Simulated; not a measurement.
**Pt: 7 runs along one coordinate**

System: Pt (2 atoms in the cell).
Method: DFT PBE, scalar-relativistic, plane waves, PAW, no spin polarisation.

The 7 runs differ only in the geometry, by a shift of atoms along one path in a fixed cell. The shift s is measured from run 4: Pt1 moves along the Cartesian direction (0.58, 0.58, −0.58), and Pt2 with it in fixed proportion. The structure derives from an entry of the Crystallography Open Database.

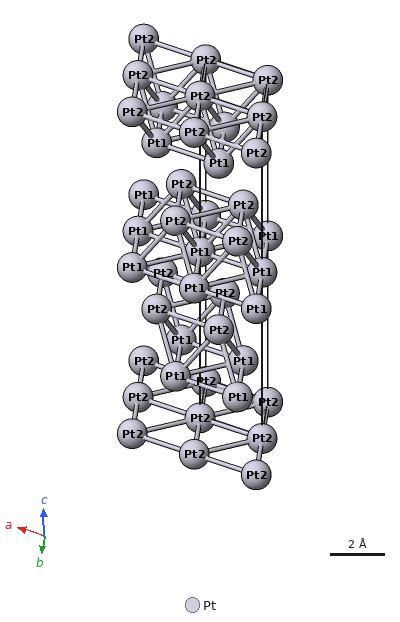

Figure 1. The structure of run 4 (ball-and-stick view of the cell 3 times as large as that of the calculation, set on its symmetry axes, repeated 2 × 2 × 1, seen at an oblique angle; atoms are numbered from 1 in the order of the input).

**Input of run 4**
```yaml
crystal:
  lattice:
    - [0.0, -1.9850550544, -1.9850550544]
    - [-1.9850550544, 0.0, -1.9850550544]
    - [1.9850550544, 1.9850550544, -3.9701101089]
  atoms:
    - { symbol: Pt, position: [0.5081801138, 0.5081801138, 0.4754596585] }
    - { symbol: Pt, position: [-0.0081801138, -0.0081801138, 0.0245403415] }
basis:
  ecutwfc: 420
kpoints:
  mp_grid: { grid: [24, 24, 24] }
hamiltonian:
  xc: pbe
scf:
  occupations: { method: gaussian, width: 0.15 }
output:
  forces: true
  stress: true
  eigenvalues: true
```

Command:
```bash
dft run input.yaml --threads 2 --pin off --max-ram 5120MiB --backend cpu --events-out ev --progress --plain --runs-dir out
```

Run 2 differs from it as follows:
```diff
-    - { symbol: Pt, position: [0.5081801138, 0.5081801138, 0.4754596585] }
-    - { symbol: Pt, position: [-0.0081801138, -0.0081801138, 0.0245403415] }
+    - { symbol: Pt, position: [0.5163602277, 0.5163602277, 0.450919317] }
+    - { symbol: Pt, position: [-0.0163602277, -0.0163602277, 0.049080683] }
```

**Results, with one run withheld**

| run | shift s of Pt1 (Å) | free energy per atom, from the lowest run given (meV) | pressure (GPa) | force along the path (eV/Å) |
| --- | --- | --- | --- | --- |
| 1 | −0.1500 | 958.28 | 44.24 | 16.770 |
| 2 | −0.1125 | ? | ? | ? |
| 3 | −0.0750 | 449.79 | 21.92 | 10.667 |
| 4 | 0.0000 | 142.89 | 7.76 | 5.862 |
| 5 | 0.0375 | 52.71 | 3.47 | 3.787 |
| 6 | 0.0750 | 0.00 | 0.93 | 1.855 |
| 7 | 0.2625 | 273.82 | 13.87 | −8.143 |

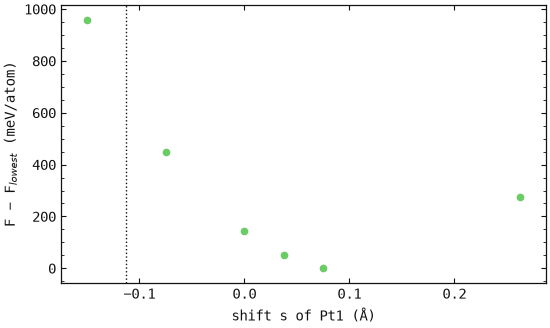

Figure 2. Free energy per atom of the runs given; the dotted line marks run 2.

Estimate the energy of run 2 from the others.

A cubic polynomial in the coordinate, fitted to the 6 runs given, misses them by at most 2.35 meV per atom. With x = s − 0.0250, it reads F = 76.365 − 2199.9 x + 14744 x² − 8347.3 x³ (meV per atom). At run 2 it gives 679.30 meV per atom, and the run itself gives 675.60. The slope of the fit gives a force −dF/ds of 13.456 eV/Å along the path (summed over the atoms that move), and the printed forces give 13.480 eV/Å. The fit has its minimum at s = 0.1050 Å.

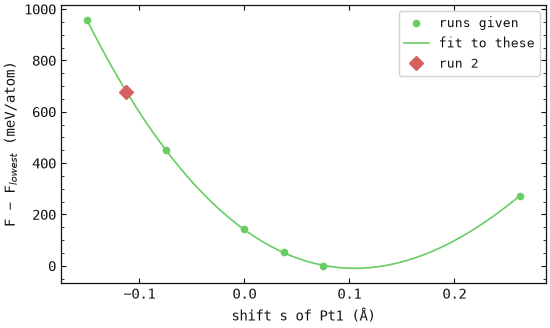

Figure 3. The fit and the withheld run.

**Output, shortened to warnings, some set-up lines, iterations and results (run 2)**
```
Basis set: ecut = 420 eV, 633 PW (Γ), exchange–correlation on 40×40×72 points (8 copies of the dense FFT grid, shifted against one another)
Symmetry: 12 space group operations
k-points: 1313 of 13824
Initial density: superposition of atomic densities (neutral atoms: chi_scale 0, normalization atom), corrected by the library's trained network
[...]
SCF iter   1: F=—  HF=-25044.663368 eV  |F-HF|=—  |Δ(HF+E_count)|=         —  Δρ=7.00e-3  dr2=3.82e-3  ethr=1.77e-3  ⟨swp⟩=5.2  Hψ=116868  notcnv=0
SCF iter   2: F=—  HF=-25044.665214 eV  |F-HF|=—  |Δ(HF+E_count)|=   1.85e-3  Δρ=3.99e-3  dr2=1.30e-3  ethr=1.06e-5  ⟨swp⟩=1.8  Hψ=47815  notcnv=0
SCF iter   3: F=—  HF=-25044.665715 eV  |F-HF|=—  |Δ(HF+E_count)|=   5.01e-4  Δρ=3.84e-4  dr2=3.66e-5  ethr=3.60e-6  ⟨swp⟩=2.1  Hψ=38835  notcnv=0
SCF iter   4: F=—  HF=-25044.665716 eV  |F-HF|=—  |Δ(HF+E_count)|=   1.13e-6  Δρ=1.07e-4  dr2=4.03e-6  ethr=1.02e-7  ⟨swp⟩=2.5  Hψ=41701  notcnv=0
SCF iter   5: F=—  HF=-25044.665716 eV  |F-HF|=—  |Δ(HF+E_count)|=   1.88e-7  Δρ=2.70e-5  dr2=3.04e-7  ethr=1.12e-8  ⟨swp⟩=2.5  Hψ=43467  notcnv=0
SCF iter   6: F=-25044.665716 eV  HF=-25044.665716 eV  |F-HF|=3.14e-9  |Δ(HF+E_count)|=   3.35e-8  Δρ=6.85e-6  dr2=1.58e-8  ethr=2.78e-10  ⟨swp⟩=4.3  Hψ=99479  notcnv=0
SCF 1 converged in 6 iterations: F = -25044.665716 eV  dr2 = 1.58e-8
SCF converged after 6 iterations
Free energy (F): -25044.665716 eV
Harris-Foulkes:  -25044.665716 eV  (|F-HF|=3.14e-9)
Internal energy: -25044.625458 eV  (E = F + TS)
E sigma→0 (E₀):  -25044.645587 eV
Entropy (-TS):   -0.040258 eV (-20.129 meV/atom)
Fermi energy:    22.562173 eV
--- Per-component energies (eV) ---
  E_band       = -296.348236
  E_kinetic    = 1282.077084
  E_local      = -3359.028392  (includes V_loc(G=0)·N_el)
  E_nonlocal   = 401.071858
  E_hartree    = 1283.184910
  E_xc         = -525.317363
  E_vxc        = -608.029431  (∫ρ·V_xc dr)
  E_paw        = -18909.237428  (= ΣΔE_a)
  E_vpaw       = -578.813213  (= ΣTr[D̂ρ^β])
  E_aug_tail   = 0.000403  (compensation charges beyond the density's cutoff)
  E_ewald      = -5217.376530
  E_smearing   = -0.040258  (= −TS)
  E_closure    = 0.000000  (closes the sum)
  Σ components = -25044.665716   (vs F -25044.665716, Δ=0.00e0)
--- Forces (eV/Å), atoms counted from 1 ---
  atom   1  Pt     3.89139382     3.89139382    -3.89139382
  atom   2  Pt    -3.89139382    -3.89139382     3.89139382
  max |Σ_I F_I| component: 0.00e0 eV/Å
--- Stress (GPa, compression-positive) ---
       32.004605       3.055309      -3.055309
        3.055309      32.004605      -3.055309
       -3.055309      -3.055309      32.004605
  P = ⅓ Tr σ = 32.0046 GPa (320.046 kbar)
```

Notes: Spin–orbit coupling is left out, which matters for Pt.

Run times: 7 timed runs behind this (PBE single point; inputs of 2 atoms) took 16 to 23 s of wall time each (median 18 s), on 2 threads of Intel Xeon at 2.7 GHz. The hosts were shared, and the program was a development build.
